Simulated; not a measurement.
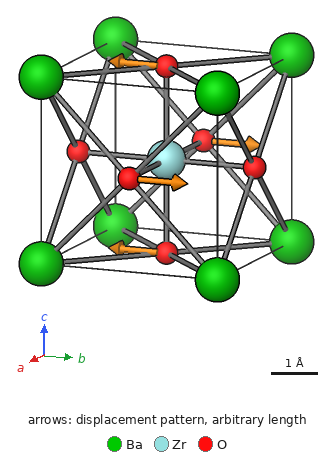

Lattice vibrations of a crystal of BaZrO3, at the zone centre. The optical levels lie at 86 (×3), 181 (×3), 186 (×3), 472 (×3) cm⁻¹. One mode is drawn. Displacements are drawn as orange arrows; their common scale and sign are arbitrary. Style: ball-and-stick. Shown: the cell of the calculation, slightly off an axis.

Level of theory: DFT PBE, scalar-relativistic, plane waves, PAW. Settings: plane-wave cutoff 420 eV; k-point mesh 6 × 6 × 6; occupations fixed; no spin polarisation.

Frequencies are those without the non-analytic (LO–TO) term.

### To which level does it belong?

The level at 186 cm⁻¹. This is the T₂u mode (triply degenerate; one member of the set is drawn), optical level 3 of 4, counted from below, silent by symmetry (neither infrared- nor Raman-active). The Ba and Zr atoms stay at rest; atoms of one kind move against one another, with no net shift of their sublattice.

Cost: the PBE phonon run behind this took 59 s of wall time on 2 threads of Intel Xeon Platinum 8259CL (Skylake/Cascade Lake), with a peak memory of 1 GiB. The host was shared, and the program was a development build.
